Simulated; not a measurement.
**TiCo2: density, localisation and related maps**

```
Ti Co
1.0
     6.70400    0.00000    0.00000
     0.00000    6.70400    0.00000
     0.00000    0.00000    6.70400
Ti Co
8 16
Direct
  0.00000 0.00000 0.00000
  0.50000 0.50000 0.00000
  0.50000 0.00000 0.50000
  0.00000 0.50000 0.50000
  0.25000 0.25000 0.25000
  0.75000 0.75000 0.25000
  0.75000 0.25000 0.75000
  0.25000 0.75000 0.75000
  0.62500 0.12500 0.12500
  0.12500 0.62500 0.12500
  0.12500 0.12500 0.62500
  0.62500 0.62500 0.62500
  0.62500 0.37500 0.37500
  0.12500 0.87500 0.37500
  0.12500 0.37500 0.87500
  0.62500 0.87500 0.87500
  0.87500 0.37500 0.12500
  0.37500 0.87500 0.12500
  0.37500 0.37500 0.62500
  0.87500 0.87500 0.62500
  0.87500 0.12500 0.37500
  0.37500 0.62500 0.37500
  0.37500 0.12500 0.87500
  0.87500 0.62500 0.87500
```

Space group Fd-3m; computed pressure about −12 GPa in this cell; spin-polarised.

These are results of an electronic-structure code, DFT PBEsol, scalar-relativistic, plane waves, PAW, not measurements.

The density is the valence pseudo-density of a PAW calculation; it isn't the true density close to the nuclei.

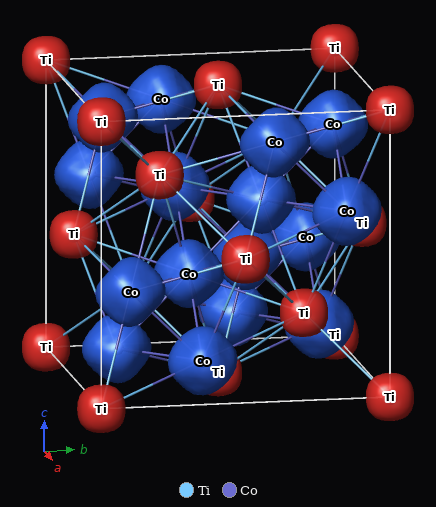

Figure 1. Isosurfaces of the spin density (up minus down) at +0.08 (blue) and −0.08 e/Å³ (red), seen slightly off an axis. Sticks mark near contacts.

Question: Describe the spin distribution.

Answer: The largest spin moments sit on Co: +0.7 μB (×16) in one cell of 24 atoms, with smaller moments on other sites: Ti (up to −0.29 μB): parallel moments on the main sites in this solution. The cell of the calculation (6 atoms) carries 2.2 μB of net spin moment.

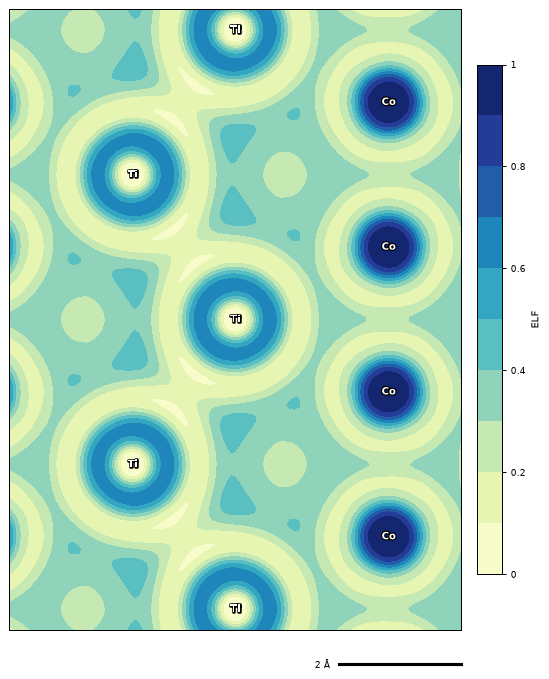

Figure 2. Electron localisation function on the (110) plane of the conventional cell.

Question: Describe what can be read from this map.

Answer: The section cuts through Ti and Co sites.
Co–Co (2.37 Å): the ELF is about 0.30 at the midpoint; no localised pair shows between them.
Ti–Co (2.78 Å): the ELF is about 0.30 at the midpoint; no localised pair shows between them.
Ti–Ti (2.90 Å): the ELF is about 0.15 at the midpoint: no localised pair shows between them.
The features right at Ti and Co lie inside the PAW spheres, where the map follows smoothed inner orbitals and isn't to be read closely.

Question: Metal or insulator at this level of theory?

Answer: It is metallic or semimetallic at this level of theory: no gap opens.

Cost: the PBEsol single point behind this (6 atoms in its input) took 54 s (wall time) on one thread of Intel Xeon Platinum 8375C (Ice Lake), with a peak memory of 0.83 GiB. The command was `dft run input.yaml --threads 1 --pin off --max-ram 2560MiB --backend cpu --events-out ev --progress --plain --runs-dir out`. The host was shared with other jobs. The program was a development build.
